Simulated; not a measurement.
Al: geometry relaxation

Al (Im-3m, 1 atom in the cell), computed with DFT r2SCAN, scalar-relativistic, plane waves, PAW, no spin polarisation.

The structure derives from a Materials Project entry. Figures and captions count atoms from 1; the log counts them from 0 in places.

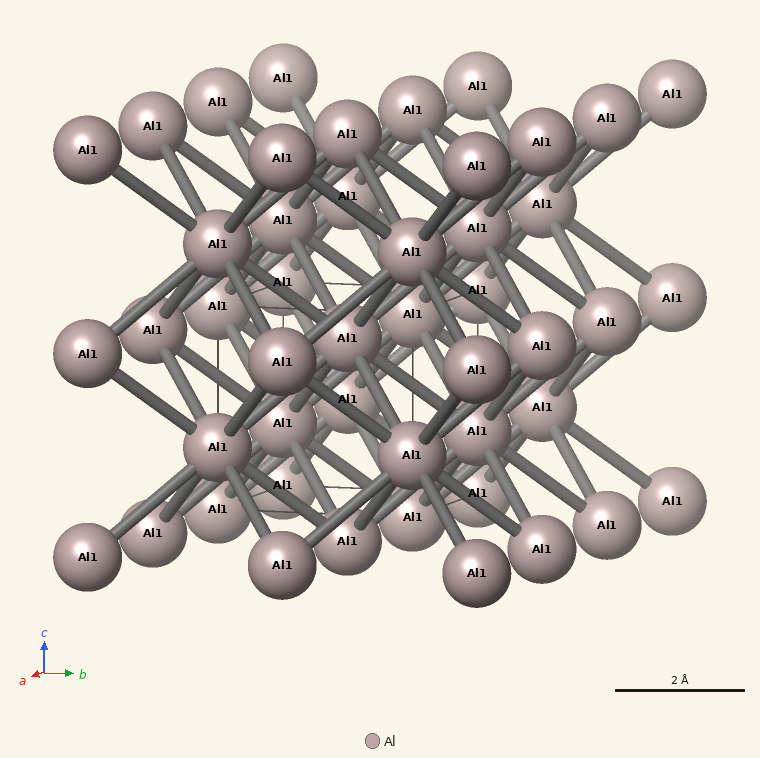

**Figure 1.** The starting structure (ball-and-stick view of the cell 2 times as large as that of the calculation, set on its symmetry axes, repeated 3 × 2 × 2, seen slightly off an axis; atoms are numbered from 1 in the order of the input). An atom can appear more than once, as a periodic image. Near neighbours in the periodic cell (some may lie outside the picture): Al has 8 Al at 2.76 Å.

The input:
```yaml
crystal:
  lattice:
    - [-1.59121869, 1.59121869, 1.59121869]
    - [1.59121869, -1.59121869, 1.59121869]
    - [1.59121869, 1.59121869, -1.59121869]
  atoms:
    - { symbol: Al, position: [0.0, 0.0, 0.0] }
basis:
  ecutwfc: 500
kpoints:
  mp_grid: { grid: [18, 18, 18] }
hamiltonian:
  xc: r2scan
scf:
  occupations: { method: gaussian, width: 0.1 }
output:
  forces: true
  stress: true
  eigenvalues: true
  write_density: true
  write_potential: true
  elf: true
  volumetric_format: npy
relax:
  adjacent_minimum: "off"
  f_tol: 0.005
  max_steps: 80
  cell: { stress_tol: 0.05 }
```

Launch command:
```bash
dft run input.yaml --threads 1 --pin off --max-ram 2560MiB --backend cpu --events-out ev --progress --plain --runs-dir out
```

Output:
```
Engine: dft, aarch64-unknown-linux-gnu
Pseudopotentials: kind: paw
Pseudopotential: Al, paw, valence charge 3, recommended cutoff 500 eV (meta_gga), Al.paw
Functional definition: r2SCAN
  parameter k0 = 0.174
  parameter k1 = 0.065
  parameter a1 = 4.9479
  exchange = r2scan_x(k0 = k0, k1 = k1, a1 = a1)
  correlation = r2scan_c
Crystal: 1 atoms, lattice volume = 16.116 Å³
Basis set: ecut = 500 eV, 381 PW (Γ), exchange–correlation on 96×96×96 points (64 copies of the dense FFT grid, shifted against one another)
Bands: 6, of which v1, the nominal top of the filled ones, is band 2 counted from 1 (1 counted from 0)
Symmetry: 48 space group operations
Space group: Im-3m (ITA 229), of the structure as read, at distance tolerance 2.5e-5 Å
k-points: 195 of 5832
Non-local potential: Al, projectors of the file, l = 0: 2, l = 1: 2, l = 2: 1
PAW form: soft (Blöchl's): semilocal exchange-correlation on the pseudo side does not see the compensation charge
PAW frozen core: Al, regenerated for the run's functional (the file was generated under x = pbe(κ = 0.804, μ = 0.2195149727645171), c = pbe(β = 0.06672455060314922))
PAW one-centre angular grid: Al, 302 points (default); XC on 160 Gauss nodes
Initial density: superposition of atomic densities (neutral atoms: chi_scale 0, normalization atom), corrected by the library's trained network
Initial wavefunctions: pseudopotential atomic-orbital guess
Functional: x = r2scan, c = r2scan; τ floored in thin density (d = 2e-4 eV/Å³)
SCF iter   1: F=—  HF=-540.292674 eV  |F-HF|=—  |Δ(HF+E_count)|=         —  Δρ=4.04e-3  dr2=2.94e-3  dr2_τ=4.36e-3  ethr=1.77e-3  ⟨swp⟩=4.6  Hψ=10340  notcnv=0
preconditioner: auto → none  [metal: Δε(μ)=0.014 eV  Ē_g=14.345 eV  σ=0.100 eV  W_gap=0.08  n_scr=0 (ndim 8)  ℏωp=16.0 eV  f_vac=0.000  D(μ)=0.46/eV (n_scr^D=0)]
SCF iter   2: F=—  HF=-540.299246 eV  |F-HF|=—  |Δ(HF+E_count)|=   6.57e-3  Δρ=2.79e-3  dr2=1.37e-3  dr2_τ=2.79e-6  ethr=9.79e-5  ⟨swp⟩=3.0  Hψ=3595  notcnv=0  defer=68
SCF iter   3: F=—  HF=-540.299019 eV  |F-HF|=—  |Δ(HF+E_count)|=   2.27e-4  Δρ=1.52e-3  dr2=3.92e-4  dr2_τ=5.47e-7  ethr=4.58e-5  ⟨swp⟩=1.0  Hψ=1092  notcnv=0  defer=68
SCF iter   4: F=—  HF=-540.298966 eV  |F-HF|=—  |Δ(HF+E_count)|=   5.38e-5  Δρ=5.49e-4  dr2=4.98e-5  dr2_τ=3.96e-8  ethr=1.31e-5  ⟨swp⟩=1.0  Hψ=1092  notcnv=0  defer=68
SCF iter   5: F=—  HF=-540.298960 eV  |F-HF|=—  |Δ(HF+E_count)|=   5.18e-6  Δρ=1.15e-4  dr2=2.16e-6  dr2_τ=1.45e-9  ethr=1.66e-6  ⟨swp⟩=1.0  Hψ=1092  notcnv=0  defer=68
SCF iter   6: F=-540.298960 eV  HF=-540.298960 eV  |F-HF|=2.66e-9  |Δ(HF+E_count)|=   1.86e-7  Δρ=1.33e-5  dr2=2.81e-8  dr2_τ=2.06e-11  ethr=3.33e-9  ⟨swp⟩=6.7  Hψ=5468  notcnv=0
SCF 1 converged in 6 iterations: F = -540.298960 eV  dr2 = 2.81e-8
  greatest PAW one-centre occupation: 0.450 electrons in one spin orbital (limit 2), on the Al atom at site 0 (counted from 0), in its partial waves of l = 0
relax step   1: F+E_penalty+E_count = -540.29896018 eV  Δ(F+E_penalty+E_count) = +0.000e0 eV  max|allowed force component| = 0.000e0 eV/Å  Δτ_max = 0.0000 Å  P = +0.469 GPa  Ω = 16.116 Å³  (6 SCF iters, dr2 threshold 1.00e-7 eV, accepted)
Crystal: 1 atoms, lattice volume = 16.212 Å³
Initial density: handed on by an earlier stage of this run
Initial wavefunctions: those handed on with the density
iter 1 solved again at ethr=1.23e-7 eV; its pass at ethr=3.10e-3 eV (dr2=3.70e-6 eV) is discarded
SCF iter   1: F=—  HF=-540.299098 eV  |F-HF|=—  |Δ(HF+E_count)|=         —  Δρ=1.49e-4  dr2=4.06e-6  dr2_τ=2.84e-6  ethr=1.23e-7  ⟨swp⟩=2.5  Hψ=11362  notcnv=0
preconditioner: auto → none  [metal: Δε(μ)=0.037 eV  Ē_g=14.299 eV  σ=0.100 eV  W_gap=0.20  n_scr=0 (ndim 8)  ℏωp=16.0 eV  f_vac=0.000  D(μ)=0.47/eV (n_scr^D=0)]
SCF iter   2: F=—  HF=-540.299093 eV  |F-HF|=—  |Δ(HF+E_count)|=   4.86e-6  Δρ=9.90e-5  dr2=1.81e-6  dr2_τ=9.72e-9  ethr=1.23e-7  ⟨swp⟩=2.0  Hψ=1464  notcnv=0
SCF iter   3: F=—  HF=-540.299092 eV  |F-HF|=—  |Δ(HF+E_count)|=   9.72e-7  Δρ=2.67e-5  dr2=1.21e-7  dr2_τ=1.75e-10  ethr=6.04e-8  ⟨swp⟩=1.0  Hψ=1175  notcnv=0
SCF iter   4: F=-540.299092 eV  HF=-540.299092 eV  |F-HF|=1.29e-9  |Δ(HF+E_count)|=   1.45e-8  Δρ=9.15e-6  dr2=1.37e-8  dr2_τ=1.08e-11  ethr=3.33e-9  ⟨swp⟩=5.5  Hψ=3268  notcnv=0
SCF 2 converged in 4 iterations: F = -540.299092 eV  dr2 = 1.37e-8
relax step   2: F+E_penalty+E_count = -540.29909192 eV  Δ(F+E_penalty+E_count) = -1.317e-4 eV  max|allowed force component| = 0.000e0 eV/Å  Δτ_max = 0.0000 Å  P = -0.018 GPa  Ω = 16.212 Å³  energy of the carried Pulay correction = -2.627e-6 eV  (4 SCF iters, dr2 threshold 1.00e-7 eV, accepted)
Initial wavefunctions: pseudopotential atomic-orbital guess (no wavefunctions were taken with the density)
iter 1 solved again at ethr=8.00e-10 eV; its pass at ethr=3.10e-3 eV (dr2=2.40e-8 eV) is discarded
SCF iter   1: F=—  HF=-540.299095 eV  |F-HF|=—  |Δ(HF+E_count)|=         —  Δρ=9.19e-6  dr2=1.37e-8  dr2_τ=4.56e-11  ethr=8.00e-10  ⟨swp⟩=3.3  Hψ=14191  notcnv=0
preconditioner: auto → none  [metal: Δε(μ)=0.036 eV  Ē_g=14.297 eV  σ=0.100 eV  W_gap=0.20  n_scr=0 (ndim 8)  ℏωp=16.0 eV  f_vac=0.000  D(μ)=0.47/eV (n_scr^D=0)]
SCF iter   2: F=—  HF=-540.299095 eV  |F-HF|=—  |Δ(HF+E_count)|=  9.96e-10  Δρ=4.49e-6  dr2=3.26e-9  dr2_τ=2.39e-12  ethr=4.58e-10  ⟨swp⟩=1.0  Hψ=1170  notcnv=0
SCF iter   3: F=-540.299095 eV  HF=-540.299095 eV  |F-HF|=1.14e-13  |Δ(HF+E_count)|=  3.31e-10  Δρ=3.35e-8  dr2=5.72e-14  dr2_τ=5.19e-15  ethr=1.00e-12  ⟨swp⟩=4.4  Hψ=4729  notcnv=0
SCF 3 converged in 3 iterations: F = -540.299095 eV  dr2 = 5.72e-14
relax step   3: F+E_penalty+E_count = -540.29909451 eV  Δ(F+E_penalty+E_count) = -2.588e-6 eV  max|allowed force component| = 0.000e0 eV/Å  Δτ_max = 0.0000 Å  P = -0.018 GPa  Ω = 16.212 Å³  stress off target by 1.83e-2 GPa  SCF on the basis re-selected at this cell (its energy is not comparable with the rows above)  (3 SCF iters)
```

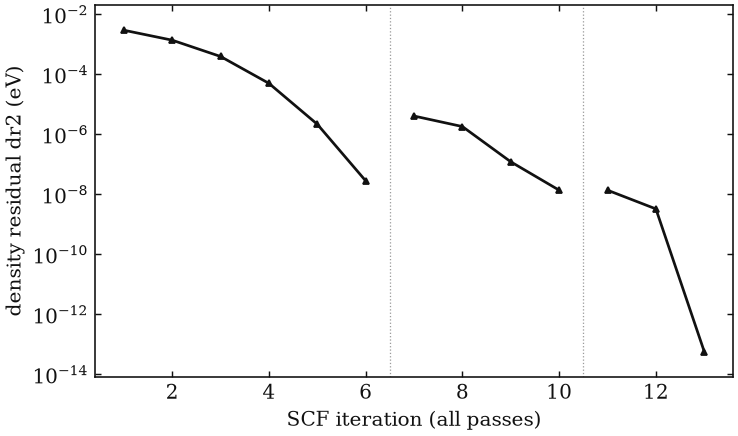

**Figure 2.** Convergence of the self-consistent field: density residual dr2 against the SCF iteration. The dotted lines part the SCF passes of the relaxation: geometry steps, rejected trials and re-solves on a re-selected basis. The passes take 6, 4 and 3 iterations.

```
basis re-selected at this cell: Δ(F+E_penalty+E_count) = -2.588e-6 eV, ΔP = -0.000 GPa vs the last step (what re-selecting the basis moved, of the pressure what is left beyond the Pulay correction that the steps carried, after the strain that the cell walked since its last selection, with what the two solves' SCF thresholds leave and, on support functions, any second-order correction that the steps lacked; it is no measure of the basis error at this ecutwfc). This SCF's stress stands 1.83e-2 GPa from its target on what of the cell is left free (relax.cell.stress_tol is 5.00e-2 GPa) and its largest allowed force component is 0.00e0 eV/Å (relax.f_tol is 5.00e-3 eV/Å): within both
SCF converged after 3 iterations
Free energy (F): -540.299095 eV
Harris-Foulkes:  -540.299095 eV  (|F-HF|=1.14e-13)
Internal energy: -540.296754 eV  (E = F + TS)
E sigma→0 (E₀):  -540.297924 eV
Entropy (-TS):   -0.002341 eV (-2.341 meV/atom)
Fermi energy:    8.201545 eV
--- Per-component energies (eV) ---
  E_band       = 10.255143
  E_kinetic    = 23.162266
  E_local      = 10.601826  (includes V_loc(G=0)·N_el)
  E_nonlocal   = 9.726568
  E_hartree    = 0.082447
  E_xc         = -36.772936
  E_vxc        = -31.251733  (∫ρ·V_xc dr)
  E_paw        = -473.083865  (= ΣΔE_a)
  E_vpaw       = -3.391251  (= ΣTr[D̂ρ^β])
  E_aug_tail   = -0.000001  (compensation charges beyond the density's cutoff)
  E_vtau       = 1.242575  (kinetic-family band-sum trace: ∫τ·v_τ [+ j·A + Jᵃ·Aᵃ] dr)
  E_ewald      = -73.952951
  E_core_change = -0.060108  (= ΣΔE_core)
  E_smearing   = -0.002341  (= −TS)
  E_closure    = -0.000000  (closes the sum)
  Σ components = -540.299095   (vs F -540.299095, Δ=0.00e0)
--- Forces (eV/Å), atoms counted from 1 ---
  atom   1  Al    -0.00000000    -0.00000000     0.00000000
  max |Σ_I F_I| component: 3.02e-33 eV/Å
--- Stress (GPa, compression-positive) ---
       -0.018292       0.000000       0.000000
        0.000000      -0.018292       0.000000
        0.000000       0.000000      -0.018292
  P = ⅓ Tr σ = -0.0183 GPa (-0.183 kbar)
--- Band table (eV; the first three rows and the last of 195) ---
  k-point 0: bands = ["-3.8130", "22.2665", "22.2665", "22.2665", "24.3844", "24.3844"]
  k-point 1: bands = ["-3.7175", "21.1421", "21.6709", "21.8656", "23.8357", "24.6362"]
  k-point 2: bands = ["-3.4314", "18.8861", "20.6965", "20.9817", "22.8472", "23.8208"]
  k-point 194: bands = ["10.2090", "10.2090", "10.2090", "11.1106", "11.1106", "14.8784"]
--- Relaxed structure (2 steps of the walk, 2 accepted, 1 SCFs on fresh bases) ---
  F+E_penalty+E_count = -540.29909451 eV   max|allowed force component| = 0.000e0 eV/Å   (the final SCF, on the basis selected at the relaxed cell)
  cell:  # Å, volume = 16.2116 Å³
    - [-1.5943685755864054, 1.5943685755864054, 1.5943685755864054]
    - [1.5943685755864054, -1.5943685755864054, 1.5943685755864054]
    - [1.5943685755864054, 1.5943685755864054, -1.5943685755864054]
  atoms:
    - { symbol: Al, position: [0.0, 0.0, 0.0] }
```

Trajectory as extended XYZ (Å, eV, eV/Å), 3 frames, from step=1 to step=3:
```
1
Lattice="-1.5912 1.5912 1.5912 1.5912 -1.5912 1.5912 1.5912 1.5912 -1.5912" Properties=species:S:1:pos:R:3:forces:R:3 step=1 energy=-540.29896 pressure_GPa=0.47
Al    0.0000    0.0000    0.0000    0.0000   0.0000   0.0000
1
Lattice="-1.5944 1.5944 1.5944 1.5944 -1.5944 1.5944 1.5944 1.5944 -1.5944" Properties=species:S:1:pos:R:3:forces:R:3 step=2 energy=-540.29909 pressure_GPa=-0.02
Al    0.0000    0.0000    0.0000    0.0000   0.0000   0.0000
1
Lattice="-1.5944 1.5944 1.5944 1.5944 -1.5944 1.5944 1.5944 1.5944 -1.5944" Properties=species:S:1:pos:R:3:forces:R:3 step=3 energy=-540.29909 pressure_GPa=-0.02
Al    0.0000    0.0000    0.0000    0.0000   0.0000   0.0000
```

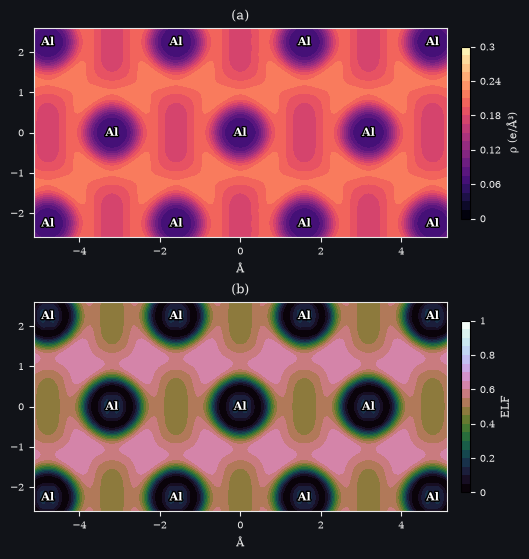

**Figure 3.** (a) valence pseudo-density; (b) ELF on the (011) plane of the conventional cell. Atoms in the plane: Al. Al–Al (2.76 Å): ρ at the midpoint is about 0.21 e/Å³; the ELF peaks at about 0.65 between the atoms. Away from the nuclei the density in this plane falls to 0.17 e/Å³ at its lowest. The fields are those of the smooth PAW valence density.

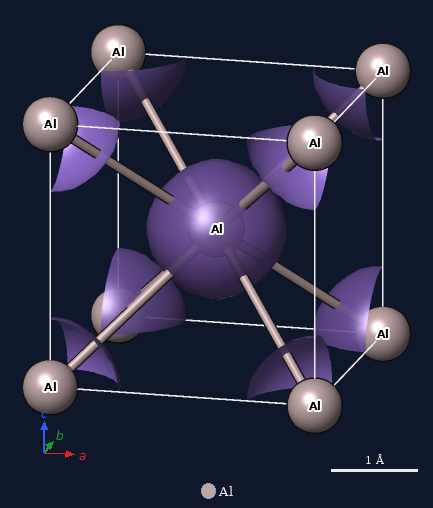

**Figure 4.** Isosurface of the ELF at 0.4 (purple), seen slightly off an axis. Only the valence region is drawn (cores and ρ < 0.01 e/Å³ removed). Sticks mark near contacts. The outline is the cell set on symmetry axes. The ELF exceeds this value in one network that runs through the whole crystal, counted in one cell of 2 atoms.  Values along some short contacts: Al–Al (2.76 Å): the ELF peaks at about 0.65 between the atoms.

Summary:

| quantity | value |
| --- | --- |
| outcome | converged |
| space group (tolerance 0.01 Å) | Im-3m (229) |
| electrons treated | 3 |
| free energy | −540.2991 eV |
| Fermi energy | 8.202 eV |
| gap on the k-point mesh | none (metallic) |
| pressure | −0.02 GPa |
| final volume | 16.21 Å³ |
| largest force (length of the vector) at the end | under 0.001 eV/Å |
| final cell | a = 2.762 Å, b = 2.762 Å, c = 2.762 Å, α = 109.47°, β = 109.47°, γ = 109.47° |
| hardware | 1 thread of Arm Neoverse V1, 24 GiB of memory available, shared host |
| wall time | 11 s |
| peak memory | 0.35 GiB |
